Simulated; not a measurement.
```xyz
43
Lattice="-7.6924 -6.6619 0.0000 -9.6156 3.3309 0.0000 -5.7693 -1.1103 -9.4492" Properties=species:S:1:pos:R:3 pbc="T T T"
Zn  -13.6637   -3.4326   -0.0841
Zn   -9.4277   -3.4570   -0.0841
Zn  -11.5245    0.2238   -0.0840
Zn  -11.4737   -4.4202   -9.4289
Zn  -13.4749   -1.1791   -9.4289
Zn   -9.6674   -1.0666   -9.4289
Zn   -5.7694   -1.1116   -9.4268
Zn  -11.5512    2.2408   -3.1951
Zn  -15.3972   -4.4642   -3.1951
Zn   -7.6674   -4.4424   -3.1951
Zn  -11.5426   -4.4303   -3.1280
Zn  -13.4492   -1.1144   -3.1280
Zn   -9.6243   -1.1211   -3.1280
Zn   -5.7693   -1.1117   -3.1309
Zn   -7.6974   -2.1678   -6.2692
Zn  -13.5061    1.0777   -6.2693
Zn  -13.4125   -5.5755   -6.2693
Zn   -9.6328    1.0664   -6.2745
Zn   -9.6439   -5.5164   -6.2745
Zn  -15.3393   -2.2154   -6.2745
Zn  -11.5387   -2.2219   -6.2748
S   -19.2849   -4.4567   -7.0722
S   -15.3456   -4.4819   -7.0722
S   -17.2934   -1.0578   -7.0721
S   -11.5406   -4.4271   -7.0766
S   -13.4475   -1.1176   -7.0766
S    -9.6280   -1.1209   -7.0766
S    -5.7694   -1.1116   -7.0778
S    -7.6935   -2.2089   -3.9142
S   -13.4726    1.1016   -3.9142
S   -13.4500   -5.5584   -3.9142
S    -9.6381    1.0959   -3.9288
S    -9.6156   -5.5266   -3.9288
S   -15.3622   -2.2350   -3.9288
S   -11.5387   -2.2219   -3.9165
S    -1.9536   -0.9681   -0.8331
S    -7.8016    2.1211   -0.8331
S    -7.5529   -4.4880   -0.8331
S   -11.5529   -4.4060   -0.7589
S   -13.4229   -1.1176   -0.7589
S    -9.6401   -1.1423   -0.7589
S    -5.7693   -1.1117   -0.7778
Na  -17.3080   -3.3322   -8.3964
```

The program warned that a starting moment wasn't kept; spin-polarised, but the moments vanished.

Theory: DFT PBE, scalar-relativistic, plane waves, PAW.

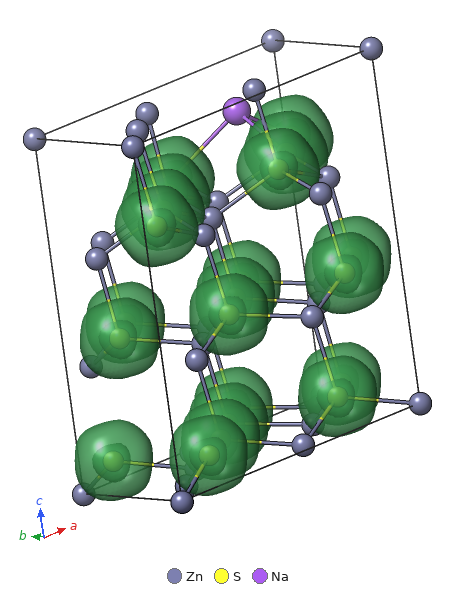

NaZn₂₁S₂₁ (cell with a defect). Isosurface of the electron localisation function at 0.7 (green), seen at an oblique angle. Core shells and regions of very low density are left out. Sticks mark near contacts.

In a PAW calculation such maps are meaningful between the atoms, not at the nuclei.

**What do the ELF domains correspond to?**

The surface consists of 21 regions wrapped around S (the valence shell of each), counted in one cell of 43 atoms. Regions shared between cells count once. Along the contacts the grid gives the following. Zn–S (2.27 Å): the ELF peaks at about 0.90 in the valence shell of S, 0.8 Å from its nucleus, and is about 0.60 at the midpoint. Na–S (2.63 Å): the ELF peaks at about 0.80 in the valence shell of S, 0.8 Å from its nucleus, and is about 0.40 at the midpoint: a largely ionic contact.

The PBE relaxation behind this (43 atoms in its input) took 3.7 min of wall time on 4 threads of Intel Xeon 6975P-C (Granite Rapids), with a peak memory of 4.9 GiB. Launch command: `dft run input.yaml --threads 4 --pin off --max-ram 6144MiB --backend cpu --events-out ev --progress --plain --runs-dir out`. The host was shared, so the time is rough. The program was a development build.
